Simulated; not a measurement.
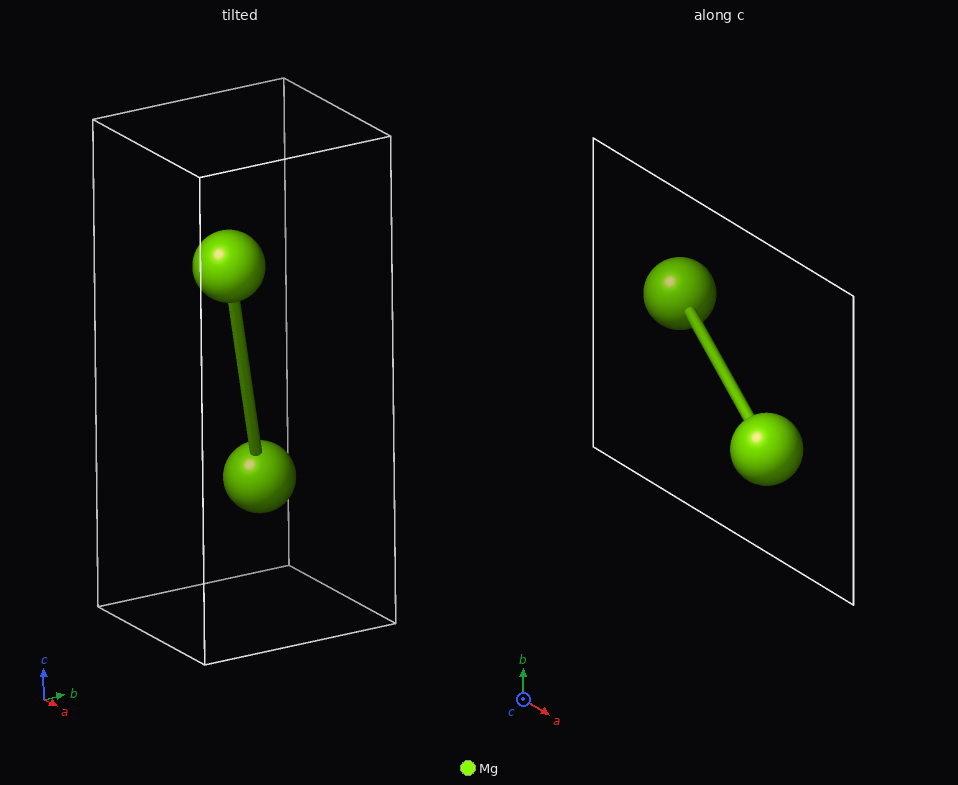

An orthographic ball-and-stick view of the structure, slightly off an axis and along the c axis. Thin lines show the unit cell, with boundary atoms drawn in all their periodic places.

Lattice: a = 3.21 Å, b = 3.25 Å, c = 5.21 Å, α = 90.62°, β = 91.71°, γ = 121.27°.

### How many atoms make up the cell?

2 (magnesium), counting shared atoms by their share.

### Is the bonded network molecular, chain-like, layered or three-dimensional?

The bonds build a three-dimensional framework.

### What structure would it have without the distortion?

Strictly the space group is P-1 (No. 2, within 0.01 Å). It is a distorted form of a primitive hexagonal structure, space group P6_3/mmc (No. 194) within 0.45 Å: hexagonal close-packed (Mg type).

The model was built from a structure as deposited in the Crystallography Open Database. The cell was then strained or its atoms displaced on purpose. It went into a calculation with the program.

Run time: the run behind this (2 atoms in its input) needed 21 s of wall time on one thread of Intel Xeon Platinum 8488C (Sapphire Rapids), with a peak memory of 0.55 GiB. The host was shared, so the time is rough. The program was a development build.
